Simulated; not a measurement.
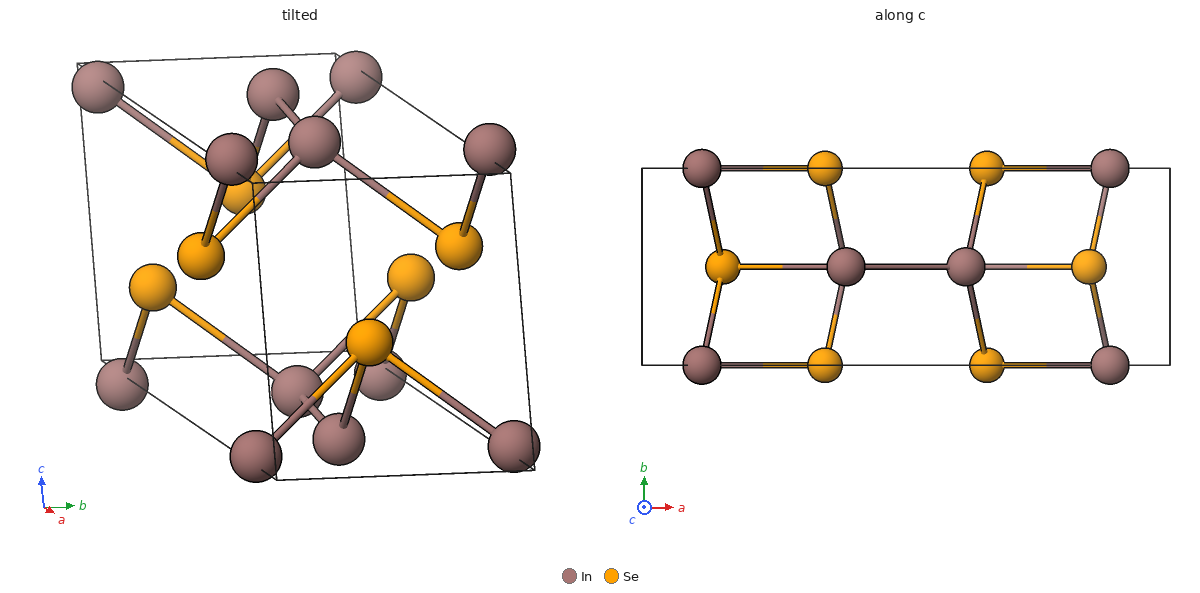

Drawn in the ball-and-stick manner and seen slightly off an axis and along the c axis. The conventional unit cell is drawn as a box.

InSe, space group C2/m (No. 12), a = 11.06 Å, b = 3.87 Å, c = 4.42 Å, α = 90.00°, β = 110.33°, γ = 90.00°.

Computed with DFT, r2SCAN, plane waves, PAW. Settings: an energy cutoff of 500 eV, k-points about 0.29 Å⁻¹ apart, no spin polarisation.

Question: What is the band gap, if any?

Answer: A semiconductor at this level, with a gap of 1.17 eV, indirect; the smallest direct gap is 1.65 eV.

Question: What is the pressure at this volume?

Answer: The computed pressure is 13.3 GPa (compressed: it would expand). The stress isn't hydrostatic: its largest component is 17.5 GPa in size.

It derives from a structure listed in the Materials Project. The cell was then strained or its atoms displaced on purpose. It was run through an electronic-structure code as a DFT input.

At this level of theory the cell isn't at rest (compressed, at 13 GPa), so its distances can differ from those at equilibrium, the more so the softer the solid.

The r2SCAN single point behind this (4 atoms in its input) needed 18 s of wall time on 4 threads of Intel Xeon at 2.5 GHz (Skylake/Cascade Lake), with a peak memory of 0.87 GiB. The host was shared with other jobs. The program was a development build.
